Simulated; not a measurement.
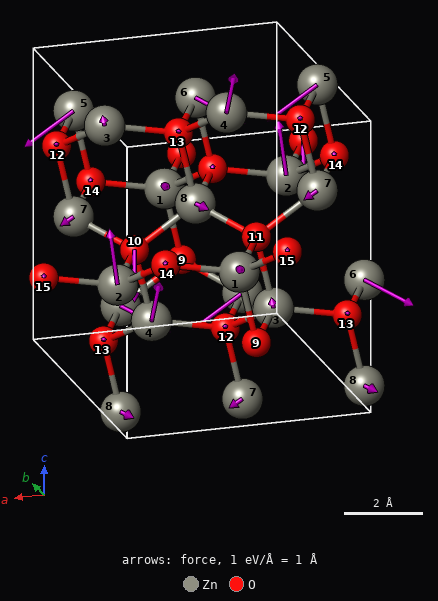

Starting geometry of a defect cell of composition Zn$_{8}$O$_{7}$ (cell charge +2) with the computed forces as purple arrows. Style: ball-and-stick. Shown: the conventional cell (2 times the calculation's cell) (origin shifted), from a free direction. Lengths and directions refer to the drawn axes.

Case: O vacancy, atoms relaxed.

Theory: DFT PBE, scalar-relativistic, plane waves, PAW.

The input:
```yaml
crystal:
  lattice:
    - [5.6084659105, 0.0, -3.2791201819]
    - [-5.6084659105, 0.0, -3.2791201819]
    - [0.0, 5.6084659105, 3.2791201819]
  atoms:
    - { symbol: Zn, position: [0.4316771471, 0.25, 0.1816771471] }
    - { symbol: Zn, position: [0.9316771471, 0.75, 0.1816771471] }
    - { symbol: Zn, position: [0.0683228529, 0.25, 0.8183228529] }
    - { symbol: Zn, position: [0.5683228529, 0.75, 0.8183228529] }
    - { symbol: Zn, position: [0.0, 0.3183228529, 0.3183228529] }
    - { symbol: Zn, position: [0.5, 0.8183228529, 0.3183228529] }
    - { symbol: Zn, position: [0.0, 0.6816771471, 0.6816771471] }
    - { symbol: Zn, position: [0.5, 0.1816771471, 0.6816771471] }
    - { symbol: O, position: [0.25, 0.4315718545, 0.1815718545] }
    - { symbol: O, position: [0.75, 0.5684281455, 0.8184281455] }
    - { symbol: O, position: [0.25, 0.0684281455, 0.8184281455] }
    - { symbol: O, position: [0.1815718545, 0.5, 0.6815718545] }
    - { symbol: O, position: [0.6815718545, 0.0, 0.6815718545] }
    - { symbol: O, position: [0.8184281455, 0.5, 0.3184281455] }
    - { symbol: O, position: [0.3184281455, 0.0, 0.3184281455] }
total_charge: 2
basis:
  ecutwfc: 420
kpoints:
  mp_grid: { grid: [4, 4, 4] }
hamiltonian:
  xc: pbe
scf:
  occupations: { method: gaussian, width: 0.05 }
output:
  forces: true
  stress: true
  eigenvalues: true
  write_density: true
  write_potential: true
  elf: true
  volumetric_format: npy
relax:
  adjacent_minimum: "off"
  f_tol: 0.02
  max_steps: 50
```

Launched with:
```bash
dft run input.yaml --threads 4 --pin off --max-ram 9216MiB --backend cpu --events-out ev --progress --plain --runs-dir out
```

> Is this structure relaxed? If not, where do the atoms go?

It isn't relaxed: the largest force vector, on Zn atoms, is 1.61 eV/Å. The atoms end up moving mostly along the starting forces (cosine between the two patterns 0.93). The largest moves, 0.31 Å, are those of Zn2 and Zn4. Zn2 goes along [0 1 2]. Largest moves by element: Zn 0.31 Å, O 0.10 Å. The cell doesn't change. Near-neighbour distances that change, for instance: Zn2–O10 2.037 → 1.921 Å, Zn5–O12 2.037 → 1.957 Å, Zn5–O9 1.966 → 1.903 Å, Zn1–O11 2.037 → 1.986 Å. Bond angles that change, for instance: Zn2–O10–Zn4 90.0° → 112.3°, Zn5–O9–Zn6 113.0° → 95.4°, Zn2–O14–Zn5 113.0° → 98.3°. Over 5 geometry steps the energy falls by 1.082 eV per cell of the calculation. The largest force component goes from 1.4 to 0.0034 eV/Å. The run took roughly 120 core-seconds on a shared host.

Limits of the set-up: the periodic images lie only 6.5 Å apart, so the values are limited by the cell's size; the cell is charged, on a uniform background, and energies carry no finite-size correction.
